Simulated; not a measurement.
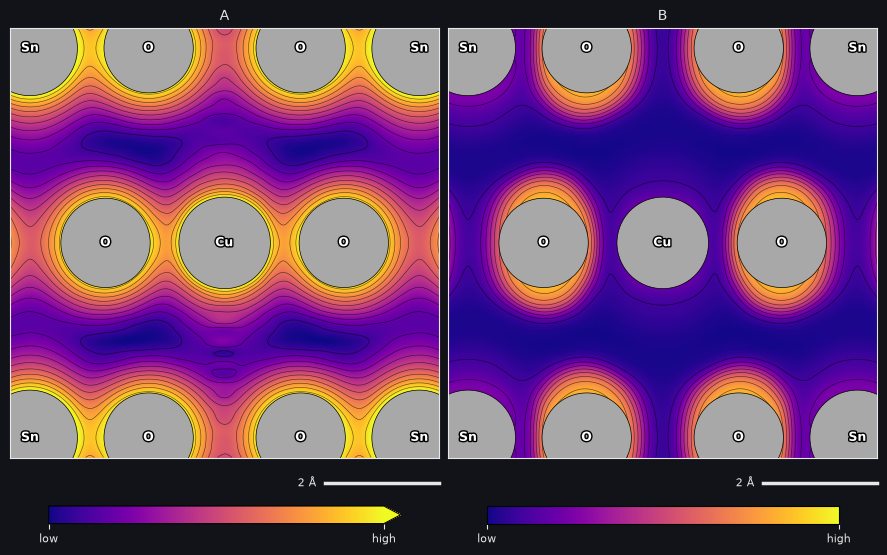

CuSn$_{7}$O$_{16}$ (cell with a defect): 2 fields on the (001) plane of the calculation cell, with unlabelled colour scales. Grey discs cover the atomic cores.

Spin-polarised.

Computed with DFT PBE, scalar-relativistic, plane waves, PAW.

```
Cu Sn O
1.0
     4.82719   -4.82719    0.00000
     4.82719    4.82719    0.00000
    -4.82719    0.00000    6.47630
Cu Sn O
1 7 16
Direct
  0.12499 0.62534 0.25029
  0.37139 0.87175 0.74311
  0.62497 0.12533 0.25029
  0.87857 0.37892 0.75746
  0.49984 0.50019 0.00000
  0.75012 0.75048 0.50057
  0.00227 0.00263 0.00487
  0.24766 0.24805 0.49568
  0.81905 0.62533 0.25028
  0.06844 0.87672 0.75306
  0.32019 0.12533 0.25028
  0.56565 0.37394 0.74751
  0.43093 0.62532 0.25028
  0.68430 0.87671 0.75305
  0.92976 0.12533 0.25028
  0.18154 0.37395 0.74752
  0.00593 0.31838 0.01217
  0.24403 0.55648 0.48839
  0.49812 0.80597 0.99657
  0.75184 0.05968 0.50400
  0.00592 0.69418 0.01217
  0.24406 0.93234 0.48841
  0.49813 0.19099 0.99657
  0.75184 0.44469 0.50400
```

The panels show electron localisation function and valence pseudo-density in some order. Assign them.

Answer. Panel A: valence pseudo-density. Panel B: electron localisation function. From the grid: Sn–O (2.08 Å): ρ is about 0.63 e/Å³ halfway; the ELF peaks at about 0.80 in the valence shell of O, 0.6 Å from its nucleus, and is about 0.25 at the midpoint (no localised pair shows between them). Cu–O (2.09 Å): the density is about 0.44 e/Å³ at the midpoint; the ELF peaks at about 0.80 in the valence shell of O, 0.6 Å from its nucleus, and is about 0.20 at the midpoint (no localised pair shows between them).

Timing: the PBE relaxation behind this (24 atoms in its input) took 9.7 min of wall time on 4 threads of Arm Neoverse V1, with a peak memory of 1.6 GiB. Launch command: `dft run input.yaml --threads 4 --pin off --max-ram 10240MiB --backend cpu --events-out ev --progress --plain --runs-dir out`. The host was shared, and the program was a development build.
